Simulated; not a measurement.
# Single-point calculation of Zr$_{15}$O$_{32}$ (part 1 of 3)

Zr$_{15}$O$_{32}$ (defect cell, 47 atoms in the cell), computed with DFT PBE, scalar-relativistic, plane waves, PAW, spin-polarised.

The structure derives from an entry of the Crystallography Open Database.

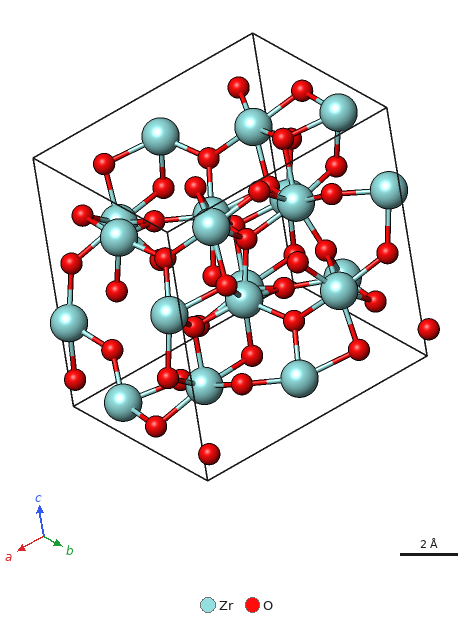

*The structure (ball-and-stick view of the cell of the calculation, seen at an oblique angle). An atom can appear more than once, as a periodic image.*

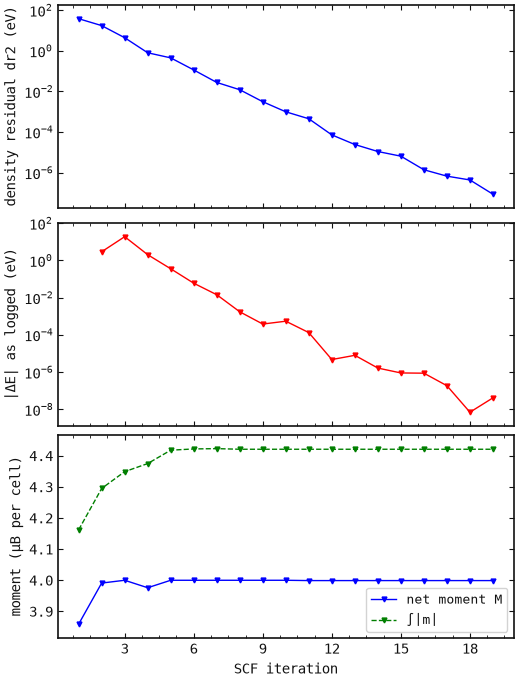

*Convergence of the self-consistent field: density residual dr2, size of the energy change and magnetic moment against the SCF iteration.*

The residual falls at every step. The net moment goes from 3.9 to 4.0 μB per cell.

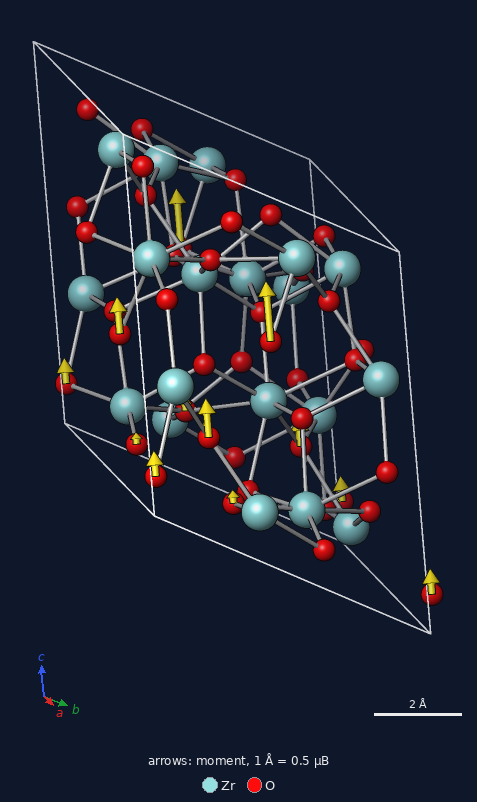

*Magnetic moments of the sites as yellow arrows (ball-and-stick view of the cell of the calculation, seen slightly off an axis); small moments hardly show. The run is collinear, so the axis drawn is arbitrary.*

Site moments: O27 (0.72 μB); O16 (0.47 μB); O28 (0.44 μB); O17 (0.37 μB); O24 (0.32 μB); O20 (0.19 μB); O32 (0.17 μB), among others. They are counted near the atoms and needn't add up to the moment of the cell. Atoms are counted from 1 in the order of the input.

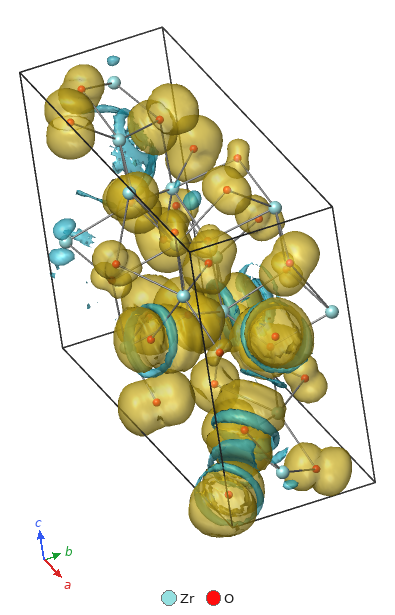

*Isosurfaces of the spin density at +0.005 (yellow) and −0.005 e/Å³ (cyan), seen slightly off an axis. Sticks mark near contacts. The outline is the calculation cell.*

The cell of the calculation (47 atoms) carries 4.0 μB net. The fields are those of the smooth PAW valence density.

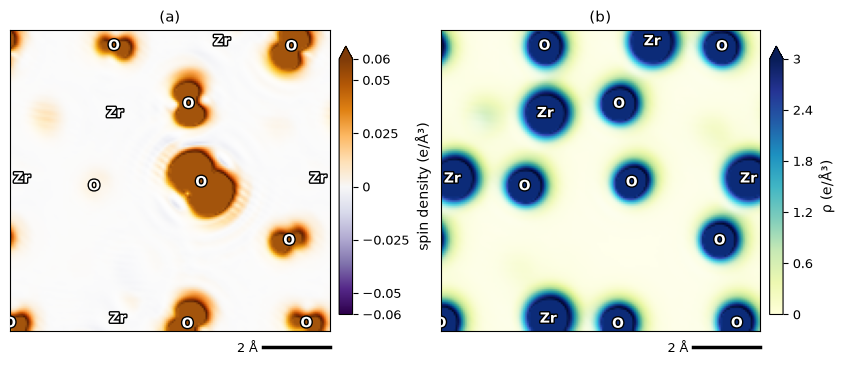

*(a) spin density; (b) valence charge density (pseudo) on the (101̄) plane of the calculation cell.*

Zr–O (2.02 Å): ρ is about 0.82 e/Å³ halfway. Zr–O (2.05 Å): ρ is about 0.77 e/Å³ halfway. Zr–O (2.10 Å): the density is about 0.67 e/Å³ at the midpoint. Zr–O (2.12 Å): ρ is about 0.64 e/Å³ halfway. Zr–O (2.19 Å): ρ at the midpoint is about 0.55 e/Å³. Away from the nuclei the density in this plane falls to 0.004 e/Å³ at its lowest. The cell of the calculation (47 atoms) carries 4.0 μB net.

The input and output of the run follow.

### Input file
```yaml
crystal:
  lattice:
    - [-5.26, 5.068, 5.077]
    - [5.26, -5.068, 5.077]
    - [5.26, 5.068, -5.077]
  atoms:
    - { symbol: Zr, position: [0.2587546688, 0.8744694405, 0.3545683592] }
    - { symbol: Zr, position: [0.2444860284, 0.3627658439, 0.8537035732] }
    - { symbol: Zr, position: [0.7418496637, 0.8614610521, 0.8510278858] }
    - { symbol: Zr, position: [0.2839351768, 0.1555975503, 0.1611264745] }
    - { symbol: Zr, position: [0.7680209396, 0.6443791954, 0.1588187696] }
    - { symbol: Zr, position: [0.7584511462, 0.1418216507, 0.6590961653] }
    - { symbol: Zr, position: [0.2644930302, 0.6486067079, 0.6448199197] }
    - { symbol: Zr, position: [0.0197409438, 0.1131511073, 0.3791641164] }
    - { symbol: Zr, position: [0.5258581179, 0.6099327441, 0.3750857136] }
    - { symbol: Zr, position: [0.5144297951, 0.1188785464, 0.8780856903] }
    - { symbol: Zr, position: [0.0071993018, 0.6123971943, 0.8669096981] }
    - { symbol: Zr, position: [0.9932054161, 0.3987537352, 0.1309896187] }
    - { symbol: Zr, position: [0.4924388289, 0.8911694053, 0.1232843015] }
    - { symbol: Zr, position: [0.4972605123, 0.3986541474, 0.6346581583] }
    - { symbol: Zr, position: [0.9935231207, 0.8947799228, 0.6320263166] }
    - { symbol: O, position: [0.9275698655, 0.2507373105, 0.2651626609], spin: 0.47 }
    - { symbol: O, position: [0.4060335286, 0.7538147809, 0.271125157], spin: 0.37 }
    - { symbol: O, position: [0.3964118722, 0.2517406999, 0.7709115476] }
    - { symbol: O, position: [0.8995348288, 0.7522330861, 0.7707707704] }
    - { symbol: O, position: [0.2375225259, 0.38436395, 0.2086495806], spin: 0.19 }
    - { symbol: O, position: [0.7353255879, 0.8903439561, 0.2229724539] }
    - { symbol: O, position: [0.7274326779, 0.3731904126, 0.7202632022] }
    - { symbol: O, position: [0.2225030599, 0.871455247, 0.7247054764], spin: 0.06 }
    - { symbol: O, position: [0.9861982984, 0.0218504763, 0.1068677421], spin: 0.32 }
    - { symbol: O, position: [0.4842777141, 0.5179282422, 0.0997040476], spin: 0.05 }
    - { symbol: O, position: [0.4738636205, -0.0048024063, 0.6138526791] }
    - { symbol: O, position: [0.9921461863, 0.4926846246, 0.6072049609], spin: 0.72 }
    - { symbol: O, position: [0.5679680952, 0.0596362434, 0.3905334915], spin: 0.44 }
    - { symbol: O, position: [0.1629896476, 0.6314197504, 0.3958847138], spin: 0.06 }
    - { symbol: O, position: [0.1625270586, 0.1322836479, 0.9021621319], spin: 0.06 }
    - { symbol: O, position: [0.6646028766, 0.6328455044, 0.9028282318] }
    - { symbol: O, position: [0.7298608405, 0.3839266768, 0.0857584681], spin: 0.17 }
    - { symbol: O, position: [0.2204407031, 0.882356063, 0.09999109], spin: 0.07 }
    - { symbol: O, position: [0.2339121687, 0.3878270956, 0.6158651564] }
    - { symbol: O, position: [0.7307878784, 0.8847609117, 0.616320099] }
    - { symbol: O, position: [0.5209967858, 0.3806048399, 0.3977793972], spin: 0.14 }
    - { symbol: O, position: [0.0327735017, 0.87619518, 0.3930766364] }
    - { symbol: O, position: [0.022528128, 0.3732797671, 0.8910674442] }
    - { symbol: O, position: [0.5224164874, 0.8702665732, 0.8862865182] }
    - { symbol: O, position: [0.2771111428, 0.1373990538, 0.403605133] }
    - { symbol: O, position: [0.776249537, 0.6529890407, 0.4030208592], spin: 0.05 }
    - { symbol: O, position: [0.775609302, 0.1329730222, 0.9026163322] }
    - { symbol: O, position: [0.2667255242, 0.6332606437, 0.8980957336], spin: 0.11 }
    - { symbol: O, position: [0.4817162944, 0.1152299174, 0.0975193596], spin: 0.15 }
    - { symbol: O, position: [0.9896611155, 0.6295781517, 0.1027177696], spin: 0.07 }
    - { symbol: O, position: [0.9736148541, 0.1218829484, 0.5979640798] }
    - { symbol: O, position: [0.4824684331, 0.6231314289, 0.6004633011] }
magnetization:
  spin_polarized: true
basis:
  ecutwfc: 420
  fft_grid_basis: typed
kpoints:
  mp_grid: { grid: [2, 2, 2] }
hamiltonian:
  xc: pbe
  pseudopotentials: { kind: paw }
scf:
  occupations: { method: gaussian, width: 0.05 }
output:
  forces: true
  stress: false
  eigenvalues: true
  bader: true
  write_density: true
  volumetric_format: npy
  populations: true
```

Command:
```bash
dft run input.yaml --threads 4 --pin off --max-ram 10240MiB --backend cpu --events-out ev --progress --plain --runs-dir out
```

### The program's output
```
Engine: dft, x86_64-unknown-linux-gnu
Pseudopotentials: kind: paw
Pseudopotential: Zr, paw, valence charge 12, recommended cutoff 420 eV (normal), Zr.paw
Pseudopotential: O, paw, valence charge 6, recommended cutoff 420 eV (normal), O.paw
Functional definition: PBE
  parameter kappa = 0.804
  parameter beta = 0.06672455060314922
  exchange = pbe_x(kappa = kappa, mu = beta*pi^2/3)
  correlation = pbe_c(beta = beta)
Crystal: 47 atoms, lattice volume = 541.364 Å³
Basis set: ecut = 420 eV, 10541 PW (Γ), exchange–correlation on 120×120×120 points (8 copies of the dense FFT grid, shifted against one another)
Bands: 235, of which v1, the nominal top of the filled ones, is band 186 counted from 1 (185 counted from 0)
Symmetry: 1 space group operations
Space group: P1 (ITA 1), of the structure as read, at distance tolerance 8.2e-5 Å
Magnetic group: BNS 1.1 (UNI 1), of the structure as read, at distance tolerance 8.2e-5 Å
k-points: 8
Non-local potential: Zr, projectors of the file, l = 0: 3, l = 1: 2, l = 2: 2, l = 3: 2
Non-local potential: O, projectors of the file, l = 0: 2, l = 1: 2, l = 2: 1
PAW form: soft (Blöchl's): semilocal exchange-correlation on the pseudo side does not see the compensation charge
PAW one-centre angular grid: Zr, 590 points (default); XC on 64 Gauss nodes
PAW one-centre angular grid: O, 110 points (default); XC on 64 Gauss nodes
Initial density: superposition of atomic densities (chi_scale 0.1, normalization cell, long waves kept (reshape's long-wave potential 0.19 eV rms))
Starting moments: Σ|m| = 3.5 μB on 17 of 47 sites
Initial wavefunctions: pseudopotential atomic-orbital guess
Functional: x = pbe(κ = 0.804, μ = 0.2195149727645171), c = pbe(β = 0.06672455060314922)
SCF iter   1: F=—  HF=-80959.682642 eV  |F-HF|=—  |Δ(HF+E_count)|=         —  Δρ=4.15e-2 (↑3.27e-2 ↓4.15e-2)  dr2=3.76e1  dr2_m=6.25e-1  M=3.859 μB ∫|m|=4.162 μB  β_m=0.30  ethr=3.10e-3  ⟨swp⟩=5.7  Hψ=14035  notcnv=0  defer=141
Mixer restart at iter 1: flushing history
preconditioner: auto → Kerker (q_TF=auto, 2.563 Å⁻¹)  [metal: Δε(μ)=0.030 eV  Ē_g=16.296 eV  σ=0.050 eV  W_gap=0.31  n_scr=148 (ndim 8)  ℏωp=29.5 eV  f_vac=0.009  D(μ)=8.15/eV (n_scr^D=42)]
spin=Collinear: Kerker preconditioning applied to the charge; magnetization (m = ρ↑ − ρ↓) channel mixes plain (no charge-response kernel on spin).
SCF iter   2: F=—  HF=-80962.567500 eV  |F-HF|=—  |Δ(HF+E_count)|=    2.88e0  Δρ=2.80e-2 (↑2.09e-2 ↓2.80e-2)  dr2=1.72e1  dr2_m=4.64e-1  M=3.991 μB ∫|m|=4.295 μB  β_m=0.52  ethr=3.10e-3  ⟨swp⟩=2.0  Hψ=5965  notcnv=0  defer=675
SCF iter   3: F=—  HF=-80981.190638 eV  |F-HF|=—  |Δ(HF+E_count)|=    1.86e1  Δρ=1.20e-2 (↑1.07e-2 ↓1.20e-2)  dr2=4.36e0  dr2_m=7.66e-2  M=4.000 μB ∫|m|=4.349 μB  β_m=0.74  ethr=3.10e-3  ⟨swp⟩=2.9  Hψ=6401  notcnv=0  defer=687
SCF iter   4: F=—  HF=-80983.200540 eV  |F-HF|=—  |Δ(HF+E_count)|=    2.01e0  Δρ=5.16e-3 (↑4.18e-3 ↓5.16e-3)  dr2=7.91e-1  dr2_m=1.93e-2  M=3.976 μB ∫|m|=4.375 μB  β_m=0.87  ethr=1.17e-3  ⟨swp⟩=2.6  Hψ=6097  notcnv=0  defer=682
SCF iter   5: F=—  HF=-80983.552555 eV  |F-HF|=—  |Δ(HF+E_count)|=   3.52e-1  Δρ=4.75e-3 (↑3.51e-3 ↓4.75e-3)  dr2=4.44e-1  dr2_m=1.12e-2  M=4.000 μB ∫|m|=4.418 μB  β_m=0.78  ethr=2.13e-4  ⟨swp⟩=2.0  Hψ=5516  notcnv=0  defer=682
SCF iter   6: F=—  HF=-80983.493553 eV  |F-HF|=—  |Δ(HF+E_count)|=   5.90e-2  Δρ=2.23e-3 (↑1.61e-3 ↓2.23e-3)  dr2=1.13e-1  dr2_m=7.14e-3  M=4.000 μB ∫|m|=4.422 μB  β_m=0.89  ethr=1.19e-4  ⟨swp⟩=2.1  Hψ=5690  notcnv=0  defer=679
SCF iter   7: F=—  HF=-80983.507734 eV  |F-HF|=—  |Δ(HF+E_count)|=   1.42e-2  Δρ=1.05e-3 (↑9.79e-4 ↓1.05e-3)  dr2=2.74e-2  dr2_m=1.00e-3  M=4.000 μB ∫|m|=4.423 μB  β_m=0.89  ethr=3.03e-5  ⟨swp⟩=2.0  Hψ=5754  notcnv=0  defer=679
SCF iter   8: F=—  HF=-80983.509455 eV  |F-HF|=—  |Δ(HF+E_count)|=   1.72e-3  Δρ=8.33e-4 (↑6.00e-4 ↓8.33e-4)  dr2=1.20e-2  dr2_m=4.61e-4  M=4.000 μB ∫|m|=4.421 μB  β_m=0.87  ethr=7.37e-6  ⟨swp⟩=2.0  Hψ=5855  notcnv=0  defer=679
SCF iter   9: F=—  HF=-80983.509831 eV  |F-HF|=—  |Δ(HF+E_count)|=   3.77e-4  Δρ=3.54e-4 (↑2.78e-4 ↓3.54e-4)  dr2=3.08e-3  dr2_m=1.21e-4  M=4.000 μB ∫|m|=4.421 μB  β_m=0.94  ethr=3.24e-6  ⟨swp⟩=2.0  Hψ=5610  notcnv=0  defer=679
SCF iter  10: F=—  HF=-80983.510368 eV  |F-HF|=—  |Δ(HF+E_count)|=   5.37e-4  Δρ=2.08e-4 (↑1.36e-4 ↓2.08e-4)  dr2=9.82e-4  dr2_m=3.48e-5  M=4.000 μB ∫|m|=4.421 μB  β_m=0.97  ethr=8.29e-7  ⟨swp⟩=2.0  Hψ=5488  notcnv=0  defer=679
SCF iter  11: F=—  HF=-80983.510499 eV  |F-HF|=—  |Δ(HF+E_count)|=   1.31e-4  Δρ=1.63e-4 (↑1.46e-4 ↓1.63e-4)  dr2=4.46e-4  dr2_m=1.11e-5  M=3.999 μB ∫|m|=4.421 μB  β_m=0.87  ethr=2.64e-7  ⟨swp⟩=2.0  Hψ=5627  notcnv=0  defer=679
SCF iter  12: F=—  HF=-80983.510494 eV  |F-HF|=—  |Δ(HF+E_count)|=   4.68e-6  Δρ=7.64e-5 (↑5.09e-5 ↓7.64e-5)  dr2=7.17e-5  dr2_m=5.75e-6  M=3.999 μB ∫|m|=4.421 μB  β_m=0.93  ethr=1.20e-7  ⟨swp⟩=2.0  Hψ=5600  notcnv=0  defer=679
SCF iter  13: F=—  HF=-80983.510502 eV  |F-HF|=—  |Δ(HF+E_count)|=   7.89e-6  Δρ=4.54e-5 (↑3.56e-5 ↓4.54e-5)  dr2=2.41e-5  dr2_m=2.79e-6  M=3.999 μB ∫|m|=4.421 μB  β_m=0.92  ethr=1.93e-8  ⟨swp⟩=2.0  Hψ=5688  notcnv=0  defer=679
SCF iter  14: F=—  HF=-80983.510504 eV  |F-HF|=—  |Δ(HF+E_count)|=   1.63e-6  Δρ=2.65e-5 (↑1.68e-5 ↓2.65e-5)  dr2=1.09e-5  dr2_m=6.15e-7  M=3.999 μB ∫|m|=4.421 μB  β_m=0.95  ethr=6.47e-9  ⟨swp⟩=2.0  Hψ=5502  notcnv=0  defer=679
SCF iter  15: F=—  HF=-80983.510505 eV  |F-HF|=—  |Δ(HF+E_count)|=   8.91e-7  Δρ=1.85e-5 (↑1.61e-5 ↓1.85e-5)  dr2=6.43e-6  dr2_m=8.91e-8  M=3.999 μB ∫|m|=4.421 μB  β_m=0.81  ethr=2.93e-9  ⟨swp⟩=2.0  Hψ=5740  notcnv=0  defer=679
SCF iter  16: F=—  HF=-80983.510504 eV  |F-HF|=—  |Δ(HF+E_count)|=   8.66e-7  Δρ=7.67e-6 (↑4.52e-6 ↓7.67e-6)  dr2=1.38e-6  dr2_m=6.09e-8  M=3.999 μB ∫|m|=4.421 μB  β_m=0.91  ethr=1.73e-9  ⟨swp⟩=2.0  Hψ=5465  notcnv=0  defer=679
SCF iter  17: F=—  HF=-80983.510504 eV  |F-HF|=—  |Δ(HF+E_count)|=   1.84e-7  Δρ=5.67e-6 (↑4.77e-6 ↓5.67e-6)  dr2=6.68e-7  dr2_m=1.81e-8  M=3.999 μB ∫|m|=4.421 μB  β_m=0.86  ethr=3.70e-10  ⟨swp⟩=2.0  Hψ=5519  notcnv=0  defer=679
SCF iter  18: F=—  HF=-80983.510504 eV  |F-HF|=—  |Δ(HF+E_count)|=   6.93e-9  Δρ=4.74e-6 (↑3.36e-6 ↓4.74e-6)  dr2=4.34e-7  dr2_m=1.33e-8  M=3.999 μB ∫|m|=4.421 μB  β_m=0.78  ethr=1.79e-10  ⟨swp⟩=2.0  Hψ=5764  notcnv=0  defer=679
SCF iter  19: F=-80983.510504 eV  HF=-80983.510504 eV  |F-HF|=3.63e-8  |Δ(HF+E_count)|=   4.10e-8  Δρ=2.06e-6 (↑1.14e-6 ↓2.06e-6)  dr2=8.62e-8  dr2_m=4.65e-9  M=3.999 μB ∫|m|=4.421 μB  ethr=2.69e-11  ⟨swp⟩=10.8  Hψ=17773  notcnv=0
SCF 1 converged in 19 iterations: F = -80983.510504 eV  dr2 = 8.62e-8
  greatest PAW one-centre occupation: 0.995 electrons in one spin orbital (limit 2), on the Zr atom at site 12 (counted from 0), in its partial waves of l = 0
SCF converged after 19 iterations
Magnetization: 3.9995 μB (187.9997 up, 184.0003 down)
Absolute magnetization: 4.4233 μB (∫|ρ↑−ρ↓|, with the PAW one-centre terms)
Spin contamination: 0.0179 ħ² per cell (⟨S²⟩ above its minimum at these occupations)
Per-site moments (μB) at R_I (Å): [(-0.00367800568357233, 0.836880331940764), (-0.002334323944205362, 0.8352609668027619), (-0.0019313214899431864, 0.8607805242281297), (-0.005984176845490707, 0.8547956455625665), (-0.0023033323153000673, 0.855065551969435), (-0.002900974947761046, 0.8612165086325907), (-0.007166327334315377, 0.8290611566852208), (-0.008314551913696934, 0.8312610594717006), (-0.0036331856150974597, 0.8382265270279604), (-0.003494434571919949, 0.8501884548693334), (-0.006822773003314674, 0.8343602225635981), (-0.007363283400047497, 0.8649862273891192), (-0.003308953812921145, 0.8378134745650144), (8.497050551326193e-6, 0.8409728093489182), (-0.0014226754350894209, 0.8343108827301504), (0.46999320800247124, 0.8312610594717006), (0.36949556187484117, 0.8847621711319422), (0.025752365675008593, 0.8501884548693334), (0.04802655603071527, 0.8343602225635981), (0.1877906990279173, 0.8663029400574179), (0.016501672606888004, 0.8378134745650144), (0.045316315824864756, 0.8409728093489182), (0.055934528763206814, 0.8343108827301504), (0.31510104881173073, 0.8607805242281297), (0.05108903887569784, 0.8352609668027619), (0.02068613200243078, 0.836880331940764), (0.7178713670879965, 0.8936101553028694), (0.4449111622066442, 0.8612165086325907), (0.06425689091529158, 0.8290611566852208), (0.06465663468443672, 0.8580573619943198), (0.023045436793652695, 0.8619295496160558), (0.16709034998417674, 0.855065551969435), (0.06701699978747708, 0.8804007151839623), (0.04759314773591554, 0.891727611508051), (0.0058540750639310265, 0.8704626855222246), (0.13617161100060868, 0.8547956455625665), (0.012100293279812192, 0.8904574908474471), (0.02272831147554776, 0.8835516262080216), (0.007423885094653757, 0.8687927773070883), (0.007848795892648535, 0.8839037153802136), (0.051110210786929094, 0.8382265270279604), (0.012196168392985174, 0.8847998962161256), (0.10863903816100787, 0.8761193534495876), (0.14767618031310528, 0.8579496153086582), (0.0668147008299602, 0.8751499730092362), (0.004378459089898055, 0.8705733809870869), (0.005594184528023007, 0.8861570980194372)]
Free energy (F): -80983.510504 eV
Harris-Foulkes:  -80983.510504 eV  (|F-HF|=3.63e-8)
Internal energy: -80983.499719 eV  (E = F + TS)
E sigma→0 (E₀):  -80983.505111 eV
Entropy (-TS):   -0.010785 eV (-0.229 meV/atom)
Fermi energy:    10.357809 eV
--- Per-component energies (eV) ---
  E_band       = -1374.825029
  E_kinetic    = 10659.753057
  E_local      = -19976.693315  (includes V_loc(G=0)·N_el)
  E_nonlocal   = 2672.093882
  E_hartree    = 6756.376968
  E_xc         = -4820.965641
  E_vxc        = -5922.098421  (∫ρ·V_xc dr)
  E_paw        = -49348.800226  (= ΣΔE_a)
  E_vpaw       = -2320.726084  (= ΣTr[D̂ρ^β])
  E_aug_tail   = 0.079027  (compensation charges beyond the density's cutoff)
  E_ewald      = -26925.343471
  E_smearing   = -0.010785  (= −TS)
  E_closure    = 0.000000  (closes the sum)
  Σ components = -80983.510504   (vs F -80983.510504, Δ=0.00e0)
```

Timing: a run of the calculation behind this (47 atoms in its input) took 93 s (wall time) on 4 threads of AMD EPYC 9R45 (Zen 5), with a peak memory of 3.6 GiB. The host was shared, so the time is rough. The program was a development build.
